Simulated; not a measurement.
Start from this file.

```xyz
12
Lattice="6.0214 0.0000 0.0000 0.0000 6.0214 0.0000 0.0000 0.0000 6.0214" Properties=species:S:1:pos:R:3 pbc="T T T"
Pb    0.0000    0.0000    0.0000
F     1.5053    4.5160    4.5160
F     1.5053    1.5053    4.5160
Pb    0.0000    3.0107    3.0107
F     1.5053    1.5053    1.5053
F     1.5053    4.5160    1.5053
Pb    3.0107    0.0000    3.0107
F     4.5160    4.5160    1.5053
F     4.5160    1.5053    1.5053
Pb    3.0107    3.0107    0.0000
F     4.5160    1.5053    4.5160
F     4.5160    4.5160    4.5160
```

**Work out the structure from the coordinates.**

The compound is PbF₂. Space group: Fm-3m (No. 225). Lattice: face-centred cubic. It belongs to the family called fluorite (CaF₂ type). The cell has 12 atoms, namely 4 Pb, 8 F. Coordination numbers (contacts within bonding distance): Pb 8 and F 4.

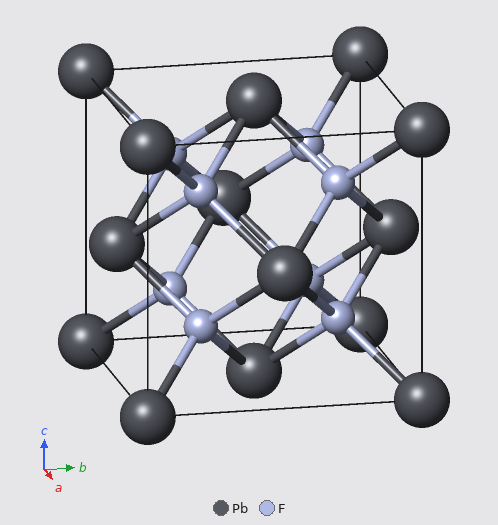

The figure gives a ball-and-stick picture of the atoms, viewed slightly off an axis. Lines trace the edges of the conventional unit cell. Colours: lead dark grey, fluorine light blue.

Source of the structure: a structure based on an entry of the Crystallography Open Database. The cell was then strained or its atoms displaced on purpose. The program was used for an electronic-structure calculation on it.

Run time: a run of the PBE+D3(BJ) single point behind this (3 atoms in its input) took 2.2 s on one thread of Intel Xeon at 2.8 GHz (Skylake/Cascade Lake). Launch command: `dft run input.yaml --threads 1 --pin off --max-ram 2560MiB --backend cpu --events-out ev --progress --plain --runs-dir out`. The host was shared, so the time is rough. The program was a development build.
